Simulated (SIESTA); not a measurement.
**InSe: 7 runs along one coordinate**

System: InSe (P-6m2, 8 atoms in the cell).
Method: Kohn-Sham DFT of a periodic cell, PBEsol, PseudoDojo 0.4 standard, converted to PSML, no spin polarisation (SIESTA 5.4.2).

The 7 runs differ only in the geometry, by an even scaling of the cell at fixed fractional positions. The structure derives from a Materials Project entry.

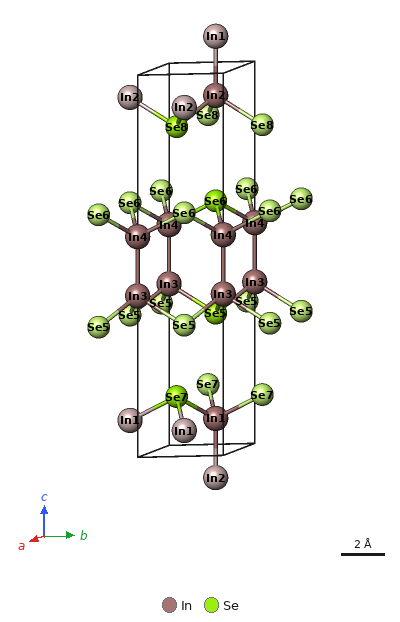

Figure 1. The structure of run 4 (ball-and-stick view of the cell of the calculation, seen slightly off an axis; neighbours outside the cell are drawn fainter; atoms are numbered from 1 in the order of the input). An atom can appear more than once, as a periodic image.

**Input of run 4**
```
SystemName                      InSe
SystemLabel                     InSe
NumberOfSpecies                 2
NumberOfAtoms                   8
%block ChemicalSpeciesLabel
  1  49 In
  2  34 Se
%endblock ChemicalSpeciesLabel

LatticeConstant                 1.0 Ang
%block LatticeVectors
     4.0473293151     0.0000000000     0.0000000000
    -2.0236646576     3.5050900044     0.0000000000
     0.0000000000     0.0000000000    18.0520649100
%endblock LatticeVectors
AtomicCoordinatesFormat         Fractional
%block AtomicCoordinatesAndAtomicSpecies
     0.3333333333     0.6666666667     0.0773904900  1  In
     0.3333333333     0.6666666667     0.9226095100  1  In
     0.0000000000     0.0000000000     0.4226063200  1  In
     0.0000000000     0.0000000000     0.5773936800  1  In
     0.3333333333     0.6666666667     0.3529842800  2  Se
     0.3333333333     0.6666666667     0.6470157200  2  Se
     0.6666666667     0.3333333333     0.1469999300  2  Se
     0.6666666667     0.3333333333     0.8530000700  2  Se
%endblock AtomicCoordinatesAndAtomicSpecies

%block kgrid.MonkhorstPack
    6   0   0  0.0
    0   6   0  0.0
    0   0   2  0.0
%endblock kgrid.MonkhorstPack
XC.Functional                   GGA
XC.Authors                      PBEsol
PAO.BasisSize                   DZP
PAO.EnergyShift                 0.003 Ry
Mesh.Cutoff                     500 Ry
OccupationFunction              FD
ElectronicTemperature           0.05 eV
MaxSCFIterations                120
SCF.MustConverge                false
SCF.Mixer.Method                Pulay
SCF.Mixer.Weight                0.25
SCF.Mixer.History               8
SCF.DM.Tolerance                5.0e-05
SCF.H.Tolerance                 1.0e-03 eV
WriteForces                     true
Charge.Mulliken                 end
%block PAO.Basis
  In 4
  n=5 0 2
    6.955 0.000
  n=5 1 2
    9.500 0.000
  n=4 2 2
    4.114 0.000
  n=5 2 1
    9.500
  Se 4
  n=4 0 2
    5.129 0.000
  n=4 1 2
    6.708 0.000
  n=3 2 2
    2.662 0.000
  n=4 2 1
    6.708
%endblock PAO.Basis
```

Command:
```bash
siesta < InSe.fdf > InSe.out 2>&1
```

Run 2 differs from it as follows:
```diff
-     4.0473293151     0.0000000000     0.0000000000
-    -2.0236646576     3.5050900044     0.0000000000
-     0.0000000000     0.0000000000    18.0520649100
+     3.9926289703     0.0000000000     0.0000000000
+    -1.9963144852     3.4577181162     0.0000000000
+     0.0000000000     0.0000000000    17.8080881791
```

**Results, with one run withheld**

| run | volume per atom (Å³) | free energy per atom, from the lowest run given (meV) | pressure (GPa) | gap on the mesh (eV) |
| --- | --- | --- | --- | --- |
| 1 | 30.091 | 18.23 | 3.24 | 0.84 |
| 2 | 30.731 | ? | ? | ? |
| 3 | 31.371 | 1.87 | 0.97 | 0.71 |
| 4 | 32.011 | 0.00 | −0.01 | 0.66 |
| 5 | 32.652 | 1.84 | −0.87 | 0.61 |
| 6 | 33.292 | 6.88 | −1.64 | 0.56 |
| 7 | 33.932 | 15.38 | −2.33 | 0.52 |

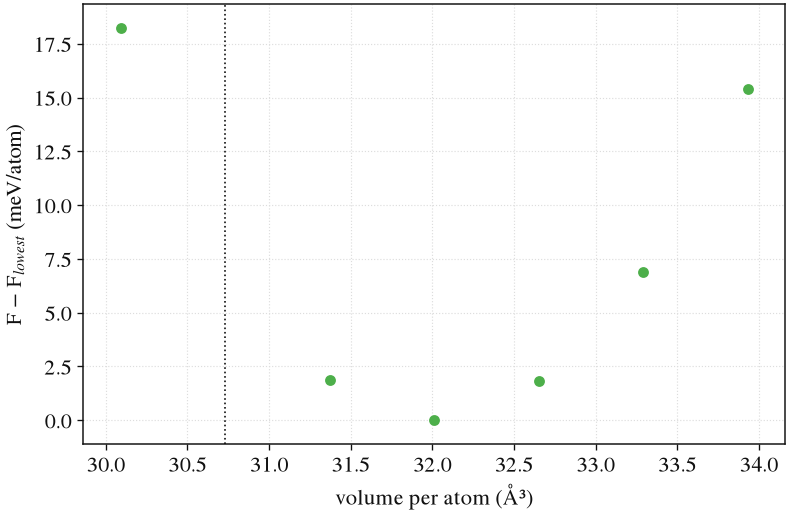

Figure 2. Free energy per atom of the runs given; the dotted line marks run 2.

Estimate the energy of run 2 from the others.

A cubic polynomial in V^(−2/3) (the Birch–Murnaghan form), fitted to the 6 runs given, misses them by at most 0.10 meV per atom. With x = V^(−2/3) − 0.09884 Å⁻², it reads F = 0.10042 − 727.14 x + 1.0673e+06 x² − 4.8035e+06 x³ (meV per atom). At run 2 it gives 7.88 meV per atom, and the run itself gives 7.70. The slope of the fit gives a pressure −dF/dV of 2.03 GPa there, and the run prints 2.05 GPa. The fit has its minimum at 32.015 Å³ per atom, where V d²F/dV² gives 46.5 GPa. Cell shape and fractional positions are held, so this is the stiffness under even scaling; the relaxed bulk modulus wasn't computed and can be far lower in a crystal of layers, chains or molecules like this one. The gap on the mesh goes, without turning, from 0.84 eV in run 1 to 0.52 eV in run 7; run 2 has 0.77 eV. These are gaps of this functional on this mesh, which can miss the band edges; they aren't the measured gap.

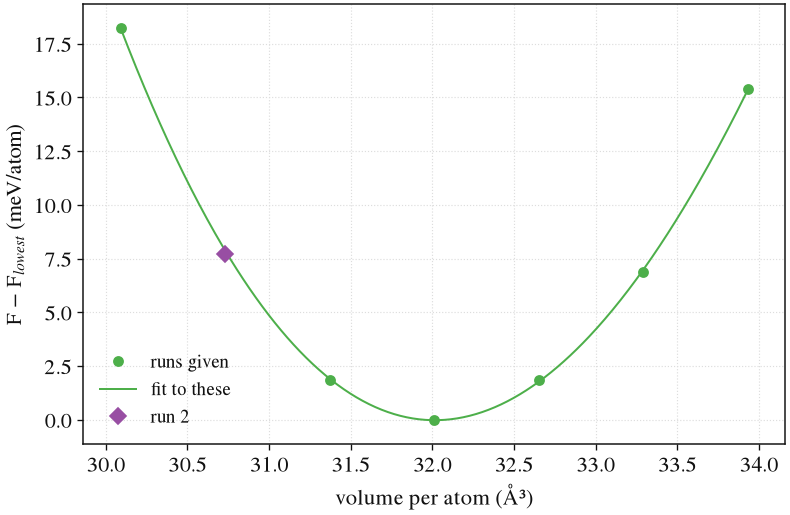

Figure 3. The fit and the withheld run.

**Some lines of the output (run 2)**
```
[...]
outcell: Cell volume (Ang**3)        :    245.8475
stepf: Fermi-Dirac step function
siesta: Etot    =    -20396.612929
siesta: FreeEng =    -20396.612929
        iscf     Eharris(eV)        E_KS(eV)     FreeEng(eV)     dDmax    Ef(eV) dHmax(eV)
siesta: E_KS(eV) =           -20398.7799
siesta: E_KS - E_eggbox =    -20398.7799
siesta: Etot    =    -20398.779920
siesta: FreeEng =    -20398.779934
siesta:         Fermi =      -4.542500
siesta: Cell volume =        245.847523 Ang**3
    Orbital volume contribution        =          10.623074 eV
```

Notes: Points of doubt noted for this run: mulliken charges of long orbitals. With a small basis of atomic orbitals these values can differ much from converged plane-wave results.

Time and hardware: 7 timed runs behind this (PBEsol single point; inputs of 8 atoms) took 96 s to 1.9 min of wall time each (median 1.8 min), on one thread of Arm Neoverse V2. Launch command of the longest: `siesta InSe.fdf > InSe.out 2>&1`. The hosts were shared, so the times are rough.
